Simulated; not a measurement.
# Calculations on TlBiS2

### A change

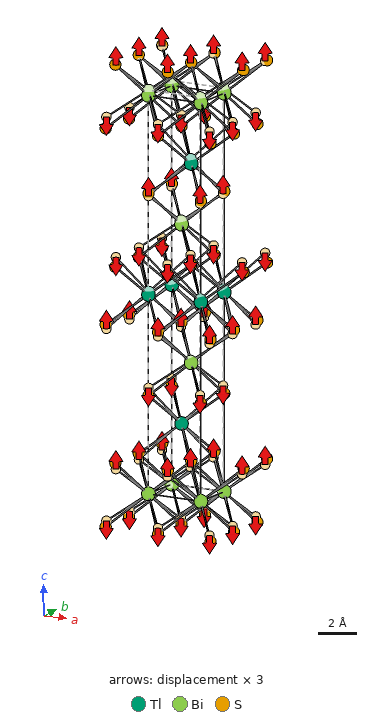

A symmetric starting cell of TlBiS$_{2}$, drawn pale, and a changed version of it, drawn solid. The red arrows show how the atoms are displaced (without the part that the change of the cell carries along), magnified 3 times. Besides, the cell is strained by −1.3 % along c and +1.7 % across it (volume +2.0 %). Style: ball-and-stick. Shown: the conventional cell (3 times the calculation's cell), slightly off an axis. Lengths and directions refer to the drawn axes.

These are results of an electronic-structure code, DFT PBE, scalar-relativistic, plane waves, PAW, not measurements. Settings: plane-wave cutoff 420 eV; k-point mesh 12 × 12 × 12; occupations gaussian; smearing width 0.05 eV; no spin polarisation.

Describe the displacements and the computed response.

The S atoms are displaced by 0.35 Å relative to the cell. No relaxation follows. The starting cell wasn't computed here and needn't be at equilibrium, so the pressure needn't be due to the change alone. The pressure is −1.7 GPa (not all of it need come from the change, since the unchanged cell can be under pressure at this level too). The principal stresses (compression positive) are −3.5 GPa along c and −0.8 GPa across it. The largest forces, 1.7 eV/Å, act on 2 S atoms of the calculation's cell. The forces point straight back along the displacements (cosine −1.00). Some distances before and after: Bi–S 2.832 → 3.056 Å, S–Tl 3.162 → 2.959 Å. The space group stays R-3m (No. 166).

### A change

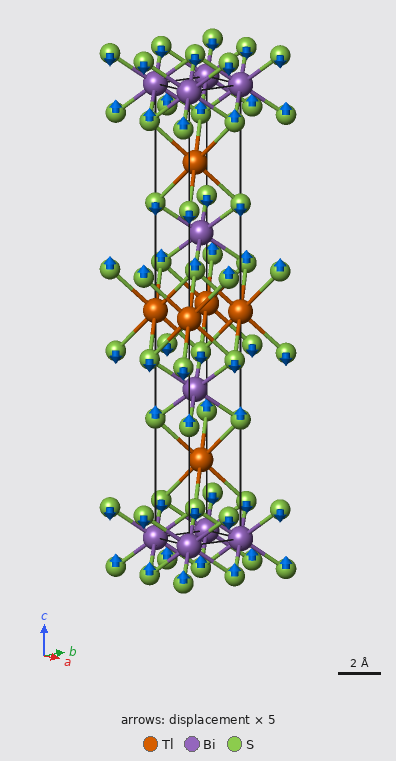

A symmetric starting cell of TlBiS2. The blue arrows show how the atoms are displaced (without the part that the change of the cell carries along), magnified 5 times. Besides, the cell is strained by −9.9 % along c and −0.9 % across it (volume −11.6 %). A ball-and-stick model of the conventional cell (3 times the calculation's cell), seen slightly off an axis. Lengths and directions refer to the drawn axes.

Computed with an electronic-structure code, DFT r2SCAN, scalar-relativistic, plane waves, PAW. (plane-wave cutoff 500 eV; k-point mesh 12 × 12 × 12; occupations gaussian; smearing width 0.05 eV; no spin polarisation)

Question: Describe the displacements and the computed response.

Answer: The S atoms are displaced by 0.13 Å relative to the cell. No relaxation follows. The starting cell wasn't computed here and needn't be at equilibrium, so the pressure needn't be due to the change alone. The pressure is 13.6 GPa (not all of it need come from the change, since the unchanged cell can be under pressure at this level too). The principal stresses (compression positive) are 14.4 GPa along c and 13.2 GPa across it. The largest forces, 1.9 eV/Å, act on 2 S atoms of the calculation's cell. The forces point straight back along the displacements (cosine −1.00). Some distances before and after: Bi–S 2.832 → 2.669 Å, S–Tl 3.162 → 3.092 Å. The space group stays R-3m (No. 166).

### Distortion

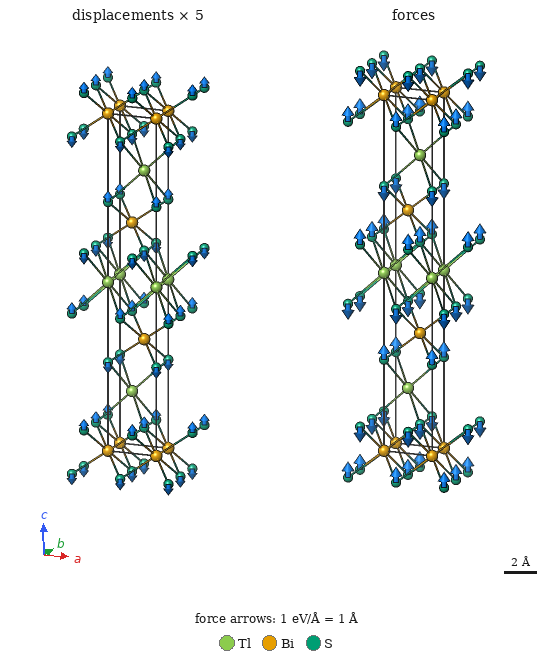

Left: a symmetric starting cell of TlBiS2, with blue arrows for the displacements applied to it (without the part that the change of the cell carries along). Right: the displaced structure with the computed forces. Besides, the cell is strained by +5.5 % along c and −0.5 % across it (volume +4.3 %). Style: ball-and-stick. Shown: the conventional cell (3 times the calculation's cell), slightly off an axis. Lengths and directions refer to the drawn axes.

Method: DFT PBE, scalar-relativistic, plane waves, PAW. (plane-wave cutoff 420 eV; k-point mesh 12 × 12 × 12; occupations gaussian; smearing width 0.05 eV; no spin polarisation)

> How do the forces relate to the distortion?

The S atoms are displaced by 0.15 Å relative to the cell. No relaxation follows. The starting cell wasn't computed here and needn't be at equilibrium, so the pressure needn't be due to the change alone. Some distances before and after: Bi–S 2.832 → 2.957 Å, S–Tl 3.162 → 3.130 Å. The space group stays R-3m (No. 166). The pressure is −1.7 GPa (not all of it need come from the change, since the unchanged cell can be under pressure at this level too). The principal stresses (compression positive) are −4.1 GPa along c and −0.4 GPa across it. The largest forces, 1.1 eV/Å, act on 2 S atoms of the calculation's cell. The forces point straight back along the displacements (cosine −1.00).

Wall-clock times with 4 atoms in the input: PBE single point (2 runs), 48 to 50 s each; r2SCAN single point, 95 s. They ran on one thread (processor not recorded). Launch command: `dft run input.yaml --threads 1 --pin off --max-ram 1331MiB --backend cpu --events-out ev --progress --plain --runs-dir out`. Each time covers all that its run computed. The program was a development build.
